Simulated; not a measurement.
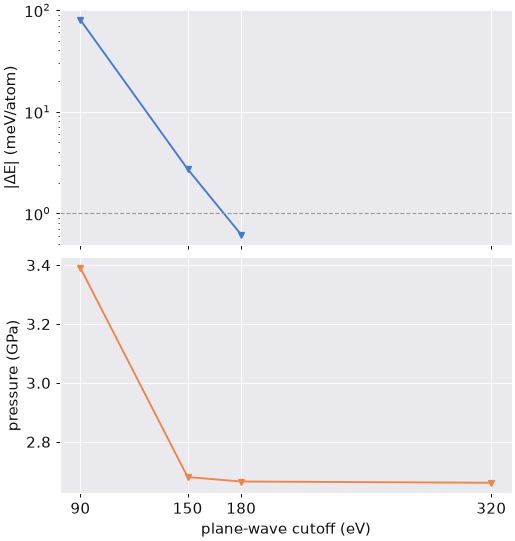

Scan of the plane-wave cutoff (density cutoff scaled with it).
The run: YRh (Pm-3m, 2 atoms in the cell), by DFT, PBE, all-electron LAPW, scalar-relativistic; 11×11×11 k-mesh, Fermi–Dirac smearing of 0.05 eV.
ΔE is the free energy less its value at the largest setting, 320 eV.
Dashed lines or grey bands mark the tolerance: 1 meV/atom.
The pressure holds the program's Pulay correction for the finite basis; without it, low cutoffs would be much further off.

> What is enough for the free energy to 1 meV/atom?

The free energy is within 1 meV/atom of the largest setting's value from 180 eV on. It is off by 80 meV/atom at 90 eV and 2.7 meV/atom at 150 eV (always above it). The smaller bases give higher energies, which fall towards the limit as the basis grows.

> And the pressure, to 0.1 GPa?

The pressure is within 0.1 GPa of the largest setting's value from 150 eV on. It is 3.39 GPa at 90 eV and 2.66 GPa at 320 eV.

Time and hardware: 4 timed runs behind this (inputs of 2 atoms) needed 8.7 to 22 s of wall time each, on one thread of Arm Neoverse V1. The hosts were shared, and the program was a development build.
